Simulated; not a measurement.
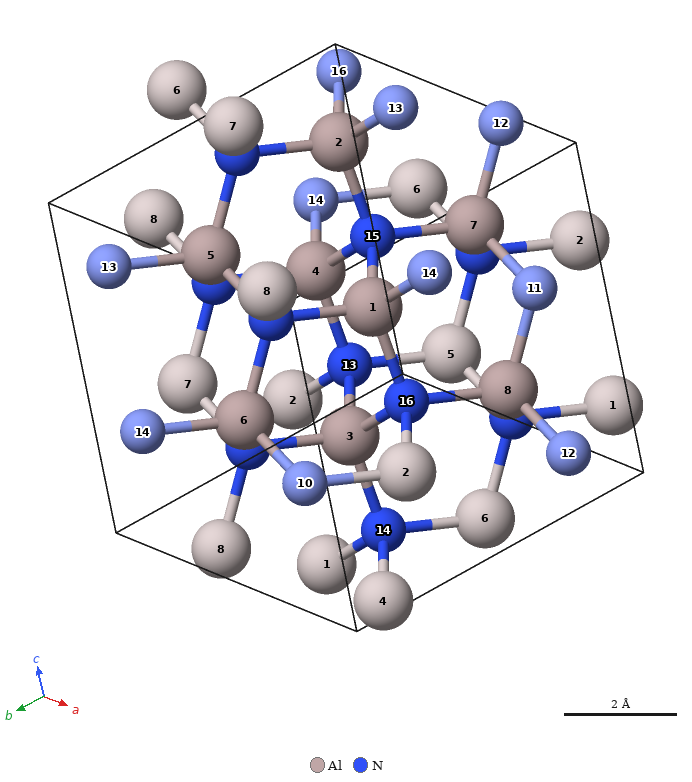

**Figure 1.** The input geometry (ball-and-stick view of the cell of the calculation, seen at an oblique angle; neighbours outside the cell are drawn fainter; atoms are numbered from 1 in the order of the input).

## Run report: AlN, molecular dynamics (part 1 of 4)

System: AlN (16 atoms in the cell).
Method: DFT PBE, scalar-relativistic, plane waves, PAW, no spin polarisation.

The structure derives from an entry of the Crystallography Open Database. Some settings of this run were made unusual or wrong on purpose. Figures and captions count atoms from 1; the log counts them from 0 in places.

The program's output:
```
Warning: md: disabling space-group detection — thermal motion breaks the input geometry's symmetry, so no spatial operation reduces the k-mesh or symmetrises the density; time reversal is kept, so that k and −k are solved as one point where they differ and the mesh holds both, and exact exchange and, on two spinor components, a DFT+U term hold to it where the run has them: on two components no moment then forms, and a state that bears one, which a typed moment (crystal.atoms[].spin; refused beside efield: under a hybrid functional) reaches, can lie lower, under hf by electronvolts; crystal.symmetry.detect: false (a key that needs symmetry detection or time reversal refuses this as the deck is read) with time_reversal: false beside it drops time reversal too
Warning: output.stress: scf.convergence.dr2_threshold = 1e-7 eV (the SCF's general default) is looser than the 1.6e-9 eV advised for a printed stress (1e-10 eV for each atom of the cell: 16). What an SCF threshold leaves in a stress goes as its square root, and in the free energy as the threshold itself, and one threshold admits the most on a small cell: of the crystals measured, under no hybrid functional and no lock of the moments, on runs that ended without the residual-converged pass, on stresses that held no estimate of that error, the worst erred by over 100 MPa in a component at 1e-7 eV an atom and by under 5 at 1e-10. Set scf.convergence.dr2_threshold to 1.6e-9 eV or tighter. The threshold is an SCF's pass mark: one that does not reach it within its budget of iterations ends unconverged, or closes short of it on a stop that the run arms, and scf.convergence.dr2_threshold's page says what that costs each kind of run
Engine: dft, x86_64-unknown-linux-gnu
Pseudopotentials: kind: paw
Pseudopotential: Al, paw, valence charge 3, recommended cutoff 420 eV (normal), Al.paw
Pseudopotential: N, paw, valence charge 5, recommended cutoff 420 eV (normal), N.paw
Functional definition: PBE
  parameter kappa = 0.804
  parameter beta = 0.06672455060314922
  exchange = pbe_x(kappa = kappa, mu = beta*pi^2/3)
  correlation = pbe_c(beta = beta)
Crystal: 16 atoms, lattice volume = 168.565 Å³
Basis set: ecut = 420 eV, 3325 PW (Γ), exchange–correlation on 80×80×90 points (8 copies of the dense FFT grid, shifted against one another)
Bands: 48, of which v1, the nominal top of the filled ones, is band 32 counted from 1 (31 counted from 0)
Symmetry: 1 space group operations
k-points: 4 of 8 (time reversal used)
Non-local potential: Al, projectors of the file, l = 0: 2, l = 1: 2, l = 2: 1
Non-local potential: N, projectors of the file, l = 0: 2, l = 1: 2, l = 2: 1
PAW form: soft (Blöchl's): semilocal exchange-correlation on the pseudo side does not see the compensation charge
PAW one-centre angular grid: Al, 110 points (default); XC on 64 Gauss nodes
PAW one-centre angular grid: N, 110 points (default); XC on 64 Gauss nodes
Initial density: superposition of atomic densities (neutral atoms: chi_scale 0, normalization atom), corrected by the library's trained network
Initial wavefunctions: pseudopotential atomic-orbital guess
Functional: x = pbe(κ = 0.804, μ = 0.2195149727645171), c = pbe(β = 0.06672455060314922)
SCF iter   1: F=—  HF=-7394.051836 eV  |F-HF|=—  |Δ(HF+E_count)|=         —  Δρ=1.09e-3  dr2=1.22e-3  ethr=1.77e-3  ⟨swp⟩=7.5  Hψ=940  notcnv=0  defer=2
preconditioner: auto → Resta (q_TF=auto, 2.322 Å⁻¹)  ε∞=4.1  [insulator: Δε(μ)=5.492 eV  Ē_g=13.073 eV  σ=0.039 eV  W_gap=1.00  n_scr=34 (ndim 8)  ℏωp=22.9 eV  f_vac=0.000  D(μ)=0.00/eV (n_scr^D=0)  ε∞_Penn≈4.1]
SCF iter   2: F=—  HF=-7394.051644 eV  |F-HF|=—  |Δ(HF+E_count)|=   1.93e-4  Δρ=5.51e-4  dr2=2.32e-4  ethr=1.91e-6  ⟨swp⟩=2.0  Hψ=330  notcnv=0  defer=17
SCF iter   3: F=—  HF=-7394.052002 eV  |F-HF|=—  |Δ(HF+E_count)|=   3.58e-4  Δρ=1.49e-4  dr2=2.55e-5  ethr=3.62e-7  ⟨swp⟩=2.8  Hψ=290  notcnv=0  defer=17
SCF iter   4: F=—  HF=-7394.052354 eV  |F-HF|=—  |Δ(HF+E_count)|=   3.53e-4  Δρ=2.68e-5  dr2=7.56e-7  ethr=3.99e-8  ⟨swp⟩=2.0  Hψ=252  notcnv=0  defer=17
SCF iter   5: F=—  HF=-7394.052355 eV  |F-HF|=—  |Δ(HF+E_count)|=   7.03e-7  Δρ=1.61e-5  dr2=4.11e-7  ethr=1.18e-9  ⟨swp⟩=2.0  Hψ=286  notcnv=0  defer=17
SCF iter   6: F=-7394.052355 eV  HF=-7394.052355 eV  |F-HF|=3.07e-10  |Δ(HF+E_count)|=   6.70e-8  Δρ=2.59e-6  dr2=7.56e-9  ethr=1.56e-10  ⟨swp⟩=2.0  Hψ=601  notcnv=0
SCF 1 converged in 6 iterations: F = -7394.052355 eV  dr2 = 7.56e-9
  greatest PAW one-centre occupation: 0.788 electrons in one spin orbital (limit 2), on the N atom at site 8 (counted from 0), in its partial waves of l = 0
md step     0: t =     0.00 fs  T =   450.0 K  F+E_penalty+E_count = -7394.05235500 eV  E_kin = 0.872505 eV  conserved = -7393.17985000 eV  P_inst = 2.6525 GPa  (6 SCF iters)
Initial density: handed on by an earlier stage of this run
Initial wavefunctions: those handed on with the density
iter 1 solved again at ethr=5.08e-4 eV; its pass at ethr=3.10e-3 eV (dr2=3.25e-1 eV) is discarded
SCF iter   1: F=—  HF=-7393.628499 eV  |F-HF|=—  |Δ(HF+E_count)|=         —  Δρ=1.25e-2  dr2=3.27e-1  ethr=5.08e-4  ⟨swp⟩=3.5  Hψ=1099  notcnv=0
preconditioner: auto → Resta (q_TF=auto, 2.322 Å⁻¹)  ε∞=4.1  [insulator: Δε(μ)=5.443 eV  Ē_g=13.058 eV  σ=0.039 eV  W_gap=1.00  n_scr=34 (ndim 8)  ℏωp=22.9 eV  f_vac=0.000  D(μ)=0.00/eV (n_scr^D=0)  ε∞_Penn≈4.1]
SCF iter   2: F=—  HF=-7393.530891 eV  |F-HF|=—  |Δ(HF+E_count)|=   9.76e-2  Δρ=6.02e-3  dr2=8.04e-2  ethr=5.08e-4  ⟨swp⟩=3.0  Hψ=346  notcnv=0
SCF iter   3: F=—  HF=-7393.503176 eV  |F-HF|=—  |Δ(HF+E_count)|=   2.77e-2  Δρ=2.04e-3  dr2=6.17e-3  ethr=1.26e-4  ⟨swp⟩=2.8  Hψ=351  notcnv=0
SCF iter   4: F=—  HF=-7393.501878 eV  |F-HF|=—  |Δ(HF+E_count)|=   1.30e-3  Δρ=5.56e-4  dr2=4.37e-4  ethr=9.64e-6  ⟨swp⟩=2.0  Hψ=300  notcnv=0
SCF iter   5: F=—  HF=-7393.501870 eV  |F-HF|=—  |Δ(HF+E_count)|=   8.21e-6  Δρ=1.36e-4  dr2=3.07e-5  ethr=6.83e-7  ⟨swp⟩=2.8  Hψ=321  notcnv=0
SCF iter   6: F=—  HF=-7393.502058 eV  |F-HF|=—  |Δ(HF+E_count)|=   1.88e-4  Δρ=4.61e-5  dr2=3.53e-6  ethr=4.80e-8  ⟨swp⟩=2.0  Hψ=297  notcnv=0
SCF iter   7: F=—  HF=-7393.502058 eV  |F-HF|=—  |Δ(HF+E_count)|=   3.81e-7  Δρ=1.16e-5  dr2=2.53e-7  ethr=5.51e-9  ⟨swp⟩=2.0  Hψ=286  notcnv=0
SCF iter   8: F=-7393.502058 eV  HF=-7393.502058 eV  |F-HF|=3.54e-8  |Δ(HF+E_count)|=   1.29e-8  Δρ=6.15e-6  dr2=5.95e-8  ethr=1.56e-10  ⟨swp⟩=4.0  Hψ=549  notcnv=0
SCF 2 converged in 8 iterations: F = -7393.502058 eV  dr2 = 5.95e-8
  greatest PAW one-centre occupation: 0.790 electrons in one spin orbital (limit 2), on the N atom at site 9 (counted from 0), in its partial waves of l = 0
md step     1: t =     8.00 fs  T =   227.7 K  F+E_penalty+E_count = -7393.50205821 eV  E_kin = 0.441584 eV  conserved = -7393.06082329 eV  P_inst = 3.3148 GPa  (8 SCF iters)
[... from here on the SCF iterations and repeated set-up lines of each step are left out, up to the last step ...]
SCF 3 converged in 7 iterations: F = -7393.218747 eV  dr2 = 2.93e-8
md step     2: t =    16.00 fs  T =    95.7 K  F+E_penalty+E_count = -7393.21874718 eV  E_kin = 0.185535 eV  conserved = -7393.03543498 eV  P_inst = 3.3698 GPa  (7 SCF iters)
SCF 4 converged in 7 iterations: F = -7393.625575 eV  dr2 = 6.68e-8
md step     3: t =    24.00 fs  T =   264.1 K  F+E_penalty+E_count = -7393.62557479 eV  E_kin = 0.512150 eV  conserved = -7393.12153040 eV  P_inst = 2.6750 GPa  (7 SCF iters)
SCF 5 converged in 8 iterations: F = -7393.550689 eV  dr2 = 4.26e-8
md step     4: t =    32.00 fs  T =   237.1 K  F+E_penalty+E_count = -7393.55068888 eV  E_kin = 0.459644 eV  conserved = -7393.10992791 eV  P_inst = 3.0590 GPa  (8 SCF iters)
SCF 6 converged in 7 iterations: F = -7393.233277 eV  dr2 = 8.19e-8
md step     5: t =    40.00 fs  T =   127.7 K  F+E_penalty+E_count = -7393.23327655 eV  E_kin = 0.247684 eV  conserved = -7393.01454747 eV  P_inst = 3.6074 GPa  (7 SCF iters)
SCF 7 converged in 8 iterations: F = -7393.686947 eV  dr2 = 2.86e-8
md step     6: t =    48.00 fs  T =   302.5 K  F+E_penalty+E_count = -7393.68694720 eV  E_kin = 0.586506 eV  conserved = -7393.14533403 eV  P_inst = 2.7181 GPa  (8 SCF iters)
SCF 8 converged in 7 iterations: F = -7393.526773 eV  dr2 = 7.13e-8
md step     7: t =    56.00 fs  T =   269.6 K  F+E_penalty+E_count = -7393.52677315 eV  E_kin = 0.522716 eV  conserved = -7393.07264822 eV  P_inst = 3.1877 GPa  (7 SCF iters)
SCF 9 converged in 7 iterations: F = -7393.395160 eV  dr2 = 4.93e-8
md step     8: t =    64.00 fs  T =   223.6 K  F+E_penalty+E_count = -7393.39516024 eV  E_kin = 0.433597 eV  conserved = -7393.05283460 eV  P_inst = 3.7441 GPa  (7 SCF iters)
SCF 10 converged in 8 iterations: F = -7393.613938 eV  dr2 = 8.48e-8
md step     9: t =    72.00 fs  T =   324.7 K  F+E_penalty+E_count = -7393.61393774 eV  E_kin = 0.629522 eV  conserved = -7393.10329748 eV  P_inst = 3.2035 GPa  (8 SCF iters)
SCF 11 converged in 8 iterations: F = -7393.454584 eV  dr2 = 4.09e-8
md step    10: t =    80.00 fs  T =   269.0 K  F+E_penalty+E_count = -7393.45458404 eV  E_kin = 0.521544 eV  conserved = -7393.08254031 eV  P_inst = 3.0351 GPa  (8 SCF iters)
SCF 12 converged in 8 iterations: F = -7393.242071 eV  dr2 = 2.00e-8
md step    11: t =    88.00 fs  T =   201.0 K  F+E_penalty+E_count = -7393.24207148 eV  E_kin = 0.389671 eV  conserved = -7393.02645051 eV  P_inst = 3.3518 GPa  (8 SCF iters)
SCF 13 converged in 8 iterations: F = -7393.564109 eV  dr2 = 1.58e-8
md step    12: t =    96.00 fs  T =   335.8 K  F+E_penalty+E_count = -7393.56410949 eV  E_kin = 0.651083 eV  conserved = -7393.11496993 eV  P_inst = 2.9234 GPa  (8 SCF iters)
SCF 14 converged in 8 iterations: F = -7393.334468 eV  dr2 = 2.04e-8
md step    13: t =   104.00 fs  T =   260.6 K  F+E_penalty+E_count = -7393.33446801 eV  E_kin = 0.505318 eV  conserved = -7393.06024013 eV  P_inst = 3.3134 GPa  (8 SCF iters)
SCF 15 converged in 7 iterations: F = -7393.147384 eV  dr2 = 7.75e-8
md step    14: t =   112.00 fs  T =   198.4 K  F+E_penalty+E_count = -7393.14738449 eV  E_kin = 0.384658 eV  conserved = -7393.01482664 eV  P_inst = 3.6846 GPa  (7 SCF iters)
SCF 16 converged in 8 iterations: F = -7393.545823 eV  dr2 = 1.41e-8
md step    15: t =   120.00 fs  T =   375.4 K  F+E_penalty+E_count = -7393.54582331 eV  E_kin = 0.727894 eV  conserved = -7393.09448345 eV  P_inst = 3.1326 GPa  (8 SCF iters)
SCF 17 converged in 8 iterations: F = -7393.455495 eV  dr2 = 3.67e-8
md step    16: t =   128.00 fs  T =   353.4 K  F+E_penalty+E_count = -7393.45549469 eV  E_kin = 0.685284 eV  conserved = -7393.07417463 eV  P_inst = 3.4107 GPa  (8 SCF iters)
SCF 18 converged in 8 iterations: F = -7393.095094 eV  dr2 = 3.54e-8
md step    17: t =   136.00 fs  T =   216.7 K  F+E_penalty+E_count = -7393.09509352 eV  E_kin = 0.420111 eV  conserved = -7392.99810939 eV  P_inst = 4.0780 GPa  (8 SCF iters)
SCF 19 converged in 8 iterations: F = -7393.404477 eV  dr2 = 5.86e-8
md step    18: t =   144.00 fs  T =   338.2 K  F+E_penalty+E_count = -7393.40447653 eV  E_kin = 0.655751 eV  conserved = -7393.08988343 eV  P_inst = 3.2739 GPa  (8 SCF iters)
SCF 20 converged in 8 iterations: F = -7393.358661 eV  dr2 = 3.97e-8
md step    19: t =   152.00 fs  T =   337.8 K  F+E_penalty+E_count = -7393.35866111 eV  E_kin = 0.655046 eV  conserved = -7393.06544218 eV  P_inst = 3.0865 GPa  (8 SCF iters)
SCF 21 converged in 8 iterations: F = -7393.091422 eV  dr2 = 2.81e-8
md step    20: t =   160.00 fs  T =   249.5 K  F+E_penalty+E_count = -7393.09142197 eV  E_kin = 0.483734 eV  conserved = -7392.98675345 eV  P_inst = 3.7424 GPa  (8 SCF iters)
SCF 22 converged in 8 iterations: F = -7393.556834 eV  dr2 = 2.64e-8
md step    21: t =   168.00 fs  T =   452.4 K  F+E_penalty+E_count = -7393.55683407 eV  E_kin = 0.877224 eV  conserved = -7393.07951915 eV  P_inst = 3.3508 GPa  (8 SCF iters)
SCF 23 converged in 8 iterations: F = -7393.566353 eV  dr2 = 2.09e-8
md step    22: t =   176.00 fs  T =   456.4 K  F+E_penalty+E_count = -7393.56635262 eV  E_kin = 0.884918 eV  conserved = -7393.10598089 eV  P_inst = 3.0543 GPa  (8 SCF iters)
SCF 24 converged in 8 iterations: F = -7392.778023 eV  dr2 = 1.21e-8
md step    23: t =   184.00 fs  T =   141.6 K  F+E_penalty+E_count = -7392.77802332 eV  E_kin = 0.274458 eV  conserved = -7392.94322890 eV  P_inst = 3.7572 GPa  (8 SCF iters)
SCF 25 converged in 8 iterations: F = -7393.111125 eV  dr2 = 3.70e-8
md step    24: t =   192.00 fs  T =   267.9 K  F+E_penalty+E_count = -7393.11112450 eV  E_kin = 0.519522 eV  conserved = -7393.04370778 eV  P_inst = 3.2814 GPa  (8 SCF iters)
SCF 26 converged in 8 iterations: F = -7393.549645 eV  dr2 = 9.94e-8
md step    25: t =   200.00 fs  T =   472.4 K  F+E_penalty+E_count = -7393.54964475 eV  E_kin = 0.915932 eV  conserved = -7393.10987994 eV  P_inst = 2.9844 GPa  (8 SCF iters)
SCF 27 converged in 8 iterations: F = -7393.013948 eV  dr2 = 2.34e-8
md step    26: t =   208.00 fs  T =   269.7 K  F+E_penalty+E_count = -7393.01394758 eV  E_kin = 0.522906 eV  conserved = -7392.99044660 eV  P_inst = 4.0274 GPa  (8 SCF iters)
SCF 28 converged in 8 iterations: F = -7393.039762 eV  dr2 = 3.54e-8
md step    27: t =   216.00 fs  T =   288.4 K  F+E_penalty+E_count = -7393.03976169 eV  E_kin = 0.559092 eV  conserved = -7392.99879529 eV  P_inst = 3.9859 GPa  (8 SCF iters)
SCF 29 converged in 7 iterations: F = -7393.595965 eV  dr2 = 9.12e-8
md step    28: t =   224.00 fs  T =   539.2 K  F+E_penalty+E_count = -7393.59596454 eV  E_kin = 1.045398 eV  conserved = -7393.09774102 eV  P_inst = 3.3461 GPa  (7 SCF iters)
SCF 30 converged in 8 iterations: F = -7393.247187 eV  dr2 = 5.76e-8
md step    29: t =   232.00 fs  T =   419.2 K  F+E_penalty+E_count = -7393.24718726 eV  E_kin = 0.812712 eV  conserved = -7393.01267807 eV  P_inst = 4.1462 GPa  (8 SCF iters)
iter 1 solved again at ethr=3.78e-4 eV; its pass at ethr=3.10e-3 eV (dr2=2.42e-1 eV) is discarded
SCF iter   1: F=—  HF=-7393.198024 eV  |F-HF|=—  |Δ(HF+E_count)|=         —  Δρ=1.09e-2  dr2=2.46e-1  ethr=3.78e-4  ⟨swp⟩=3.5  Hψ=1079  notcnv=0
preconditioner: auto → Resta (q_TF=auto, 2.322 Å⁻¹)  ε∞=4.1  [insulator: Δε(μ)=5.236 eV  Ē_g=13.022 eV  σ=0.039 eV  W_gap=1.00  n_scr=34 (ndim 8)  ℏωp=22.9 eV  f_vac=0.000  D(μ)=0.00/eV (n_scr^D=0)  ε∞_Penn≈4.1]
SCF iter   2: F=—  HF=-7393.130077 eV  |F-HF|=—  |Δ(HF+E_count)|=   6.79e-2  Δρ=4.82e-3  dr2=5.28e-2  ethr=3.78e-4  ⟨swp⟩=3.0  Hψ=359  notcnv=0
SCF iter   3: F=—  HF=-7393.114269 eV  |F-HF|=—  |Δ(HF+E_count)|=   1.58e-2  Δρ=2.06e-3  dr2=6.54e-3  ethr=8.25e-5  ⟨swp⟩=2.5  Hψ=375  notcnv=0
SCF iter   4: F=—  HF=-7393.112869 eV  |F-HF|=—  |Δ(HF+E_count)|=   1.40e-3  Δρ=4.95e-4  dr2=4.47e-4  ethr=1.02e-5  ⟨swp⟩=2.0  Hψ=293  notcnv=0
SCF iter   5: F=—  HF=-7393.112848 eV  |F-HF|=—  |Δ(HF+E_count)|=   2.07e-5  Δρ=1.29e-4  dr2=3.08e-5  ethr=6.98e-7  ⟨swp⟩=2.8  Hψ=327  notcnv=0
SCF iter   6: F=—  HF=-7393.112947 eV  |F-HF|=—  |Δ(HF+E_count)|=   9.90e-5  Δρ=5.52e-5  dr2=5.14e-6  ethr=4.82e-8  ⟨swp⟩=2.0  Hψ=297  notcnv=0
SCF iter   7: F=—  HF=-7393.112947 eV  |F-HF|=—  |Δ(HF+E_count)|=   3.40e-7  Δρ=1.42e-5  dr2=3.52e-7  ethr=8.03e-9  ⟨swp⟩=2.8  Hψ=319  notcnv=0
SCF iter   8: F=-7393.112947 eV  HF=-7393.112947 eV  |F-HF|=1.54e-8  |Δ(HF+E_count)|=   1.43e-9  Δρ=4.92e-6  dr2=3.86e-8  ethr=1.56e-10  ⟨swp⟩=4.0  Hψ=560  notcnv=0
SCF 31 converged in 8 iterations: F = -7393.112947 eV  dr2 = 3.86e-8
  greatest PAW one-centre occupation: 0.792 electrons in one spin orbital (limit 2), on the N atom at site 10 (counted from 0), in its partial waves of l = 0
md step    30: t =   240.00 fs  T =   356.6 K  F+E_penalty+E_count = -7393.11294661 eV  E_kin = 0.691493 eV  conserved = -7393.02394440 eV  P_inst = 4.0922 GPa  (8 SCF iters)
```

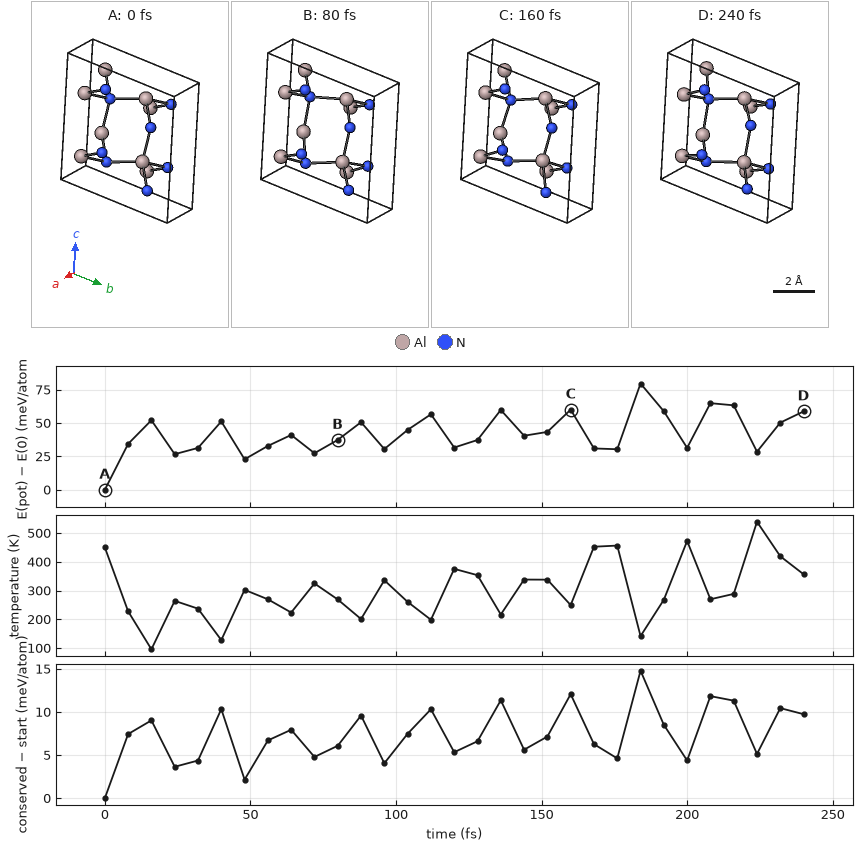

**Figure 2.** Frames of the molecular dynamics (ball-and-stick, reduced simulation cell, seen slightly off an axis) above the curves, on which the letters mark them. The trajectory kept here has 31 frames over 240 fs. The temperature starts at 450 K, ranges from 96 to 539 K and averages 346 K over the second half. The potential energy ends 58.7 meV/atom above its first value. The conserved quantity stays within 15 meV/atom. With the common drift removed, the root-mean-square displacement is 0.09 Å.

```
SCF converged after 8 iterations
Free energy (F): -7393.112947 eV
Harris-Foulkes:  -7393.112947 eV  (|F-HF|=1.54e-8)
Internal energy: -7393.112947 eV  (E = F + TS)
E sigma→0 (E₀):  -7393.112947 eV
Fermi energy:    9.398411 eV
--- Per-component energies (eV) ---
  E_band       = 116.493256
  E_kinetic    = 1273.558169
  E_local      = -1803.380154  (includes V_loc(G=0)·N_el)
  E_nonlocal   = 443.777270
  E_hartree    = 625.738658
  E_xc         = -814.187422
  E_vxc        = -863.016428  (∫ρ·V_xc dr)
  E_paw        = -4761.111909  (= ΣΔE_a)
  E_vpaw       = -185.929301  (= ΣTr[D̂ρ^β])
  E_aug_tail   = 0.000778  (compensation charges beyond the density's cutoff)
  E_ewald      = -2357.508336
  E_smearing   = -0.000000  (= −TS)
  E_closure    = -0.000000  (closes the sum)
  Σ components = -7393.112947   (vs F -7393.112947, Δ=0.00e0)
--- Forces (eV/Å), atoms counted from 1 ---
  atom   1  Al    -0.06790243    -1.45753697    -1.21818571
  atom   2  Al    -1.94661900     0.13279726    -0.45313823
  atom   3  Al     0.65604433    -0.73068109    -1.29524798
  atom   4  Al     0.83492847    -1.17899009     1.08526882
  atom   5  Al    -0.39148649     1.65566141     0.11685314
  atom   6  Al    -0.20836618     0.78210810     1.50738656
  atom   7  Al     1.26268727    -1.37835011    -0.35682063
  atom   8  Al    -0.56119973     1.66583854    -1.13757192
  atom   9  N      0.48400661    -2.14432104     0.70348281
  atom  10  N      0.25577601    -0.65743646     0.02518615
  atom  11  N     -0.68005681    -0.84048636    -0.53658025
  atom  12  N      0.26698819     0.52117910    -0.42326658
  atom  13  N     -0.04679444     2.00815128    -0.51306054
  atom  14  N     -0.74579100     1.32532759     0.18737245
  atom  15  N      0.50221791     0.12765768     0.31882258
  atom  16  N      0.38556233     0.16907980     1.98948937
  max |Σ_I F_I| component: 9.97e-6 eV/Å
--- Stress (GPa, compression-positive) ---
       -1.702025       0.634573       0.092848
        0.634545       6.925824       0.093629
        0.092850       0.093658       5.650676
  P = ⅓ Tr σ = 3.6248 GPa (36.248 kbar)
--- MD trajectory: 30 steps, t = 0.0 → 240.0 fs ---
  final state: T = 356.6 K   F+E_penalty+E_count = -7393.11294661 eV   E_kin = 0.691493 eV
  conserved energy: peak-to-peak 2.366e-1 eV (1.479e-2 eV/atom) over 240.0 fs
```

Run time: the PBE dynamics run behind this (16 atoms in its input) took 15 s of wall time on 4 threads (processor not recorded). Command: `dft run input.yaml --threads 4 --pin off --max-ram 5120MiB --backend cpu --events-out ev --progress --plain --runs-dir out`. The program was a development build.
